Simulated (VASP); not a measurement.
Run report: TiZnO₃, geometry relaxation (part 4 of 4)

Continued. System: TiZnO₃ (10 atoms in the cell). Method: Kohn-Sham DFT of a periodic cell, PBE, VASP PAW PBE potentials, soft, no spin polarisation (VASP 6.6.1); cutoff 300 eV, 3×3×3 k-mesh, Gaussian smearing of 0.03 eV. The structure derives from a Materials Project entry.

Geometry of the input (Å; fractional positions):
```
2.5646  1.4807  4.6946
-2.5646  1.4807  4.6946
0.0000  -2.9613  4.6946
Ti 0.1456  0.1456  0.1456
Ti 0.8544  0.8544  0.8544
Zn 0.3607  0.3607  0.3607
Zn 0.6393  0.6393  0.6393
O  0.4368  0.7765  0.0505
O  0.0505  0.4368  0.7765
O  0.7765  0.0505  0.4368
O  0.5632  0.2235  0.9495
O  0.2235  0.9495  0.5632
O  0.9495  0.5632  0.2235
```

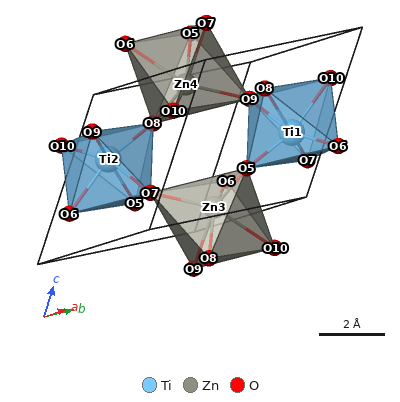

*The geometry at step 5 of the log (polyhedral view of the reduced cell, seen at an oblique angle; polyhedra are completed across the faces of the cell; atoms are numbered from 1 in the order of the input).*

Trajectory as extended XYZ, continued:
```
10
Lattice="2.5584 1.4771 4.6741 -2.5584 1.4771 4.6741 0.0000 -2.9542 4.6741" Properties=species:S:1:pos:R:3:forces:R:3 step=4 energy=-71.43059
Ti    0.0000    0.0000    2.0463    0.0000   0.0000   0.0099
Ti    0.0000    0.0000   11.9760    0.0000   0.0000  -0.0099
Zn    0.0000    0.0000    5.0574    0.0000   0.0000   0.0012
Zn    0.0000    0.0000    8.9648    0.0000   0.0000  -0.0012
O    -0.8657    1.6428    5.9054   -0.0025   0.0024   0.0120
O    -0.9899   -1.5711    5.9054   -0.0008  -0.0034   0.0120
O     1.8555   -0.0717    5.9054    0.0034   0.0010   0.0120
O     0.8657   -1.6428    8.1168    0.0025  -0.0024  -0.0120
O    -1.8555    0.0717    8.1168   -0.0034  -0.0010  -0.0120
O     0.9899    1.5711    8.1168    0.0008   0.0034  -0.0120
10
Lattice="2.5584 1.4771 4.6739 -2.5584 1.4771 4.6739 0.0000 -2.9542 4.6739" Properties=species:S:1:pos:R:3:forces:R:3 step=5 energy=-71.43059
Ti    0.0000    0.0000    2.0463    0.0000   0.0000   0.0075
Ti    0.0000    0.0000   11.9753    0.0000   0.0000  -0.0075
Zn    0.0000    0.0000    5.0572    0.0000   0.0000   0.0014
Zn    0.0000    0.0000    8.9644    0.0000   0.0000  -0.0014
O    -0.8656    1.6428    5.9051   -0.0043   0.0028   0.0133
O    -0.9899   -1.5710    5.9051   -0.0003  -0.0051   0.0133
O     1.8555   -0.0718    5.9051    0.0046   0.0023   0.0133
O     0.8656   -1.6428    8.1165    0.0043  -0.0028  -0.0133
O    -1.8555    0.0718    8.1165   -0.0046  -0.0023  -0.0133
O     0.9899    1.5710    8.1165    0.0003   0.0051  -0.0133
10
Lattice="2.5586 1.4772 4.6704 -2.5586 1.4772 4.6704 0.0000 -2.9544 4.6704" Properties=species:S:1:pos:R:3:forces:R:3 step=6 energy=-71.43067
Ti    0.0000    0.0000    2.0454    0.0000   0.0000   0.0043
Ti    0.0000    0.0000   11.9659    0.0000   0.0000  -0.0043
Zn    0.0000    0.0000    5.0535    0.0000   0.0000   0.0058
Zn    0.0000    0.0000    8.9578    0.0000   0.0000  -0.0058
O    -0.8656    1.6430    5.9012    0.0007  -0.0013   0.0003
O    -0.9901   -1.5711    5.9012    0.0007   0.0013   0.0003
O     1.8557   -0.0719    5.9012   -0.0015   0.0000   0.0003
O     0.8656   -1.6430    8.1101   -0.0007   0.0013  -0.0003
O    -1.8557    0.0719    8.1101    0.0015   0.0000  -0.0003
O     0.9901    1.5711    8.1101   -0.0007  -0.0013  -0.0003
```

Cost: the PBE cell relaxation behind this (10 atoms in its input) took 47 s (wall time) on 4 MPI ranks of AMD EPYC 7R43 (Zen 3). Launch command: `mpirun -np 4 vasp_std > vasp.out`. The host was shared, so the time is rough.
